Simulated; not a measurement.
A structure file:

```yaml
crystal:
  lattice:
    - [2.45584, 0.00000, 0.00000]
    - [0.00000, 4.25351, 0.00000]
    - [0.00000, 0.00000, 7.12353]
  atoms:
    - { symbol: C, position: [0.50000, 0.91670, 0.72543] }
    - { symbol: C, position: [0.50000, 0.41670, 0.27457] }
    - { symbol: C, position: [0.50000, 0.58330, 0.72543] }
    - { symbol: C, position: [0.50000, 0.08330, 0.27457] }
    - { symbol: C, position: [0.00000, 0.41670, 0.72543] }
    - { symbol: C, position: [0.00000, 0.91670, 0.27457] }
    - { symbol: C, position: [0.00000, 0.08330, 0.72543] }
    - { symbol: C, position: [0.00000, 0.58330, 0.27457] }
```

### Summarise the structure in words.

The element is carbon. The symmetry is that of Cmme (No. 67), on a base-centred orthorhombic lattice. The cell holds eight atoms. C is linked to three C in a trigonal planar arrangement at 1.42 Å. The contacts within bonding distance build C layers parallel to (001).

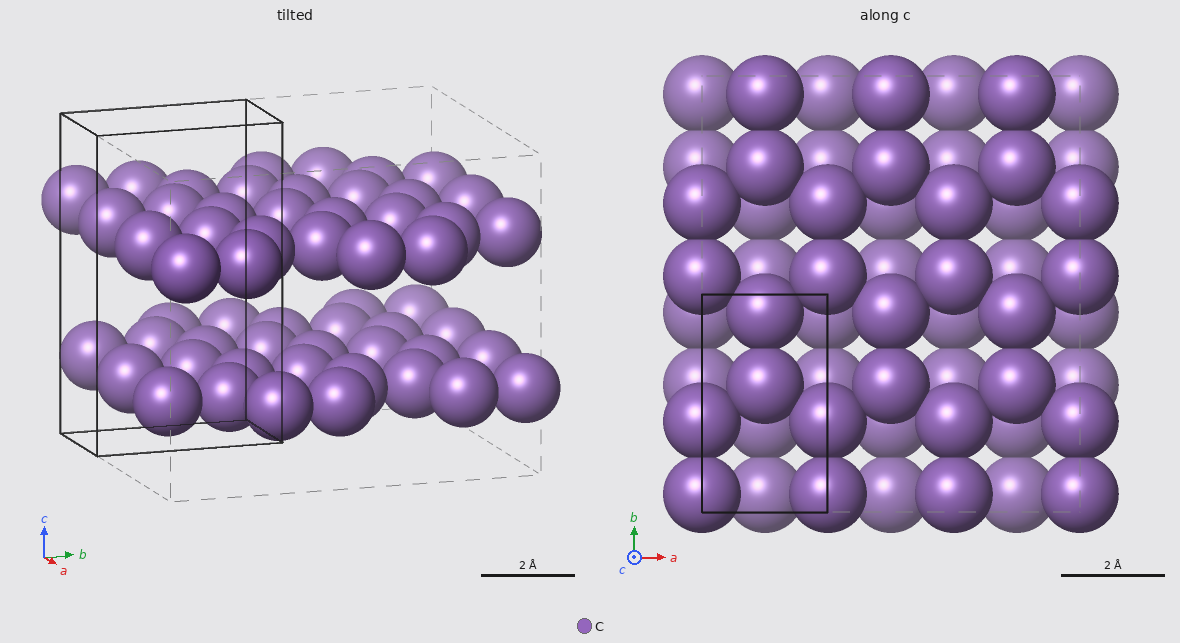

We look at a space-filling model of the crystal slightly off an axis and along the c axis. The solid box is one conventional unit cell, and 3×2×1 cells are shown.

The model was built from a structure as deposited in the Crystallography Open Database. The cell was then strained or its atoms displaced on purpose. It was run through an electronic-structure code as a DFT input.

Timing: the r2SCAN single point behind this (4 atoms in its input) took 3 s (wall time) on 2 threads of Arm Neoverse V2, with a peak memory of 0.4 GiB. Launch command: `dft run input.yaml --threads 2 --pin off --max-ram 5120MiB --backend cpu --events-out ev --progress --plain --runs-dir out`. The host was shared, and the program was a development build.
